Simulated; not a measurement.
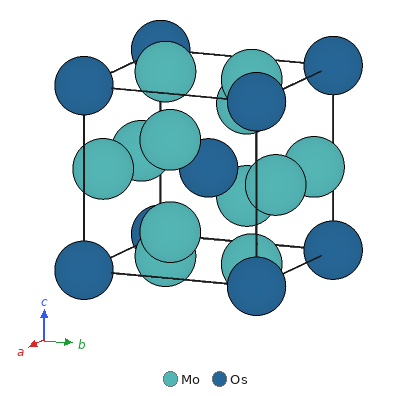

Spheres-only drawing of the structure, looking slightly off an axis. The parallelepiped is the conventional unit cell.

Summary of the structure:

- Chemical formula Mo$_{3}$Os.
- It belongs to space group Pm-3n (No. 223) and has a primitive cubic lattice.
- The prototype is Cr₃Si (A15) type.
- With Z = 2, the cell contains 6 Mo, 2 Os.
- The coordination shell of Mo holds four Os and two Mo. Around each Os lie twelve Mo. Some metal-metal contacts may not be counted.

Provenance: a structure as deposited in the Crystallography Open Database. Earlier steps of the study may have refined or changed the cell and positions. It went into a calculation with the program.

At this level of theory the cell isn't at rest (compressed, at 5 GPa), so its distances can differ from those at equilibrium, the more so the softer the solid.

The PBE single point behind this (8 atoms in its input) took 5.2 s (wall time) on one thread of Intel Xeon Platinum 8375C (Ice Lake), with a peak memory of 0.46 GiB. The host was shared, and the program was a development build.
